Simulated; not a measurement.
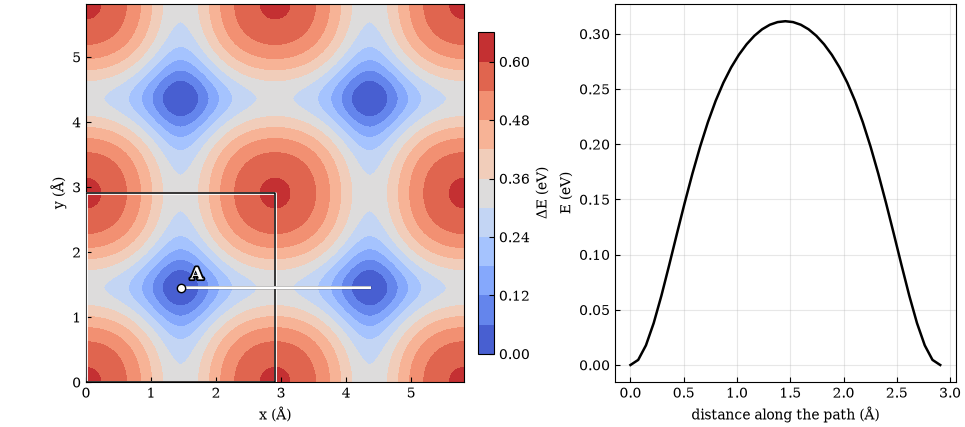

Cl on a Ti(100) slab cut from the Fm-3m phase, its upper half relaxed before the scan (12 atoms of substrate and one adsorbate in a 2 × 2 cell). Cl is moved over the surface cell; relaxed at each place: the height of the adsorbate's atoms; substrate rigid; the origin of the map has the adsorbate above Ti9. Places are given modulo a cell vector. The map is drawn in real space over the plane of the surface. The grid has 6 × 6 points; 10 points were computed and 26 follow by symmetry. Places are given in fractions of the 1 × 1 surface cell. Energies: eV, counted from the lowest grid point. Level of theory: DFT PBE, scalar-relativistic, plane waves, PAW. Settings: cutoff 420 eV, k-mesh 5×5×1, gaussian smearing 0.1 eV, no spin polarisation.

The picture shows filled contours, a line along the lowest path, the outline of one cell of the 2 × 2 shown, the energy along the path at the right, the start A. Between grid points the surface is interpolated.

Describe the path and its barrier.

Answer. The easiest path leads from the well at a fourfold hollow over a second-layer Ti atom, (3/6, 3/6) of the cell vectors to its copy one period on. Its highest point lies about 0.31 eV above the bottom of the first well on the interpolated surface, at a bridge site between two Ti atoms, (0/6, 3/6) of the cell vectors. This is the barrier on the constrained surface; relaxing the other coordinates would change it.

PAW datasets: the set soft_1.

Timing: a run of the calculation behind this (13 atoms in its input) took 7.4 min of wall time on 4 threads of Arm Neoverse V2. The command was `dft run input.yaml --threads 4 --pin off --max-ram 12288MiB --backend cpu --events-out ev --progress --plain --runs-dir out`. The host was shared with other jobs. The program was a development build.
